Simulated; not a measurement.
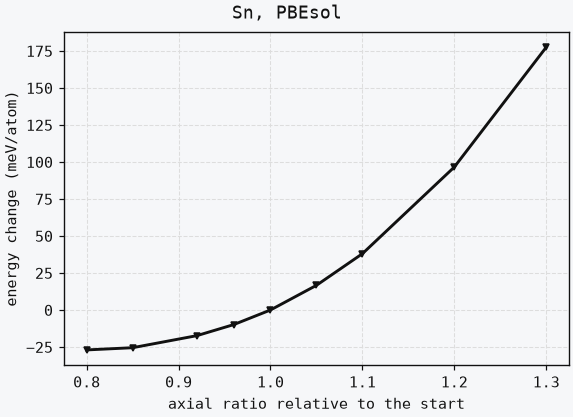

The plot gives the computed energy change against relative axial ratio for Sn, space group I4/mmm (No. 139).

The given structure:
```
CELL_PARAMETERS angstrom
-1.59075 1.59075 2.91565
1.59075 -1.59075 2.91565
1.59075 1.59075 -2.91565
ATOMIC_POSITIONS crystal
Sn 0.00000 0.00000 0.00000
```

How it was computed, with an electronic-structure code: deformation of a crystal at fixed volume, lengths along the axis scaled against those across it, fractional coordinates fixed, by plane-wave density functional theory with PAW datasets, free energies less that of the undisturbed cell, pressure positive in compression; scalar-relativistic. Level: PBEsol, no spin polarisation.

- wave cutoff: 420 eV
- k mesh: 24×24×24
- occupations: Gaussian
- smearing width: 0.15 eV
- k shift: (0, 0, 0) (mesh steps)
- start: as given
- path: tetragonal
- axis direction: (0, 0, 1) (Cartesian unit vector)

From this curve and the settings, what does the calculation give for the pressure at the same points?

The pressure rises from −4.612 GPa at relative axial ratio 0.80 to 0.619 GPa at 1.30, and changes sign near 1.27.

```tsv
axial ratio relative to the start	pressure (GPa)
0.80	-4.612
0.85	-4.602
0.92	-4.504
0.96	-4.348
1.00	-4.110
1.05	-3.709
1.10	-3.119
1.20	-1.463
1.30	0.619
```

Keep in mind: reference crystal is not relaxed; the atomic fractions, and in a volume scan the shape, are frozen while scaling, which makes layered, chain and framework solids too stiff.

Timing: 8 of the runs behind this (PBEsol single point) needed 18 to 29 s of wall time each (median 22 s), on one thread of Arm Neoverse V1. Launch command: `dft run input.yaml --threads 1 --pin off --max-ram 2560MiB --backend cpu --events-out ev --progress --plain --runs-dir out`. The hosts were shared with other jobs. The program was a development build.
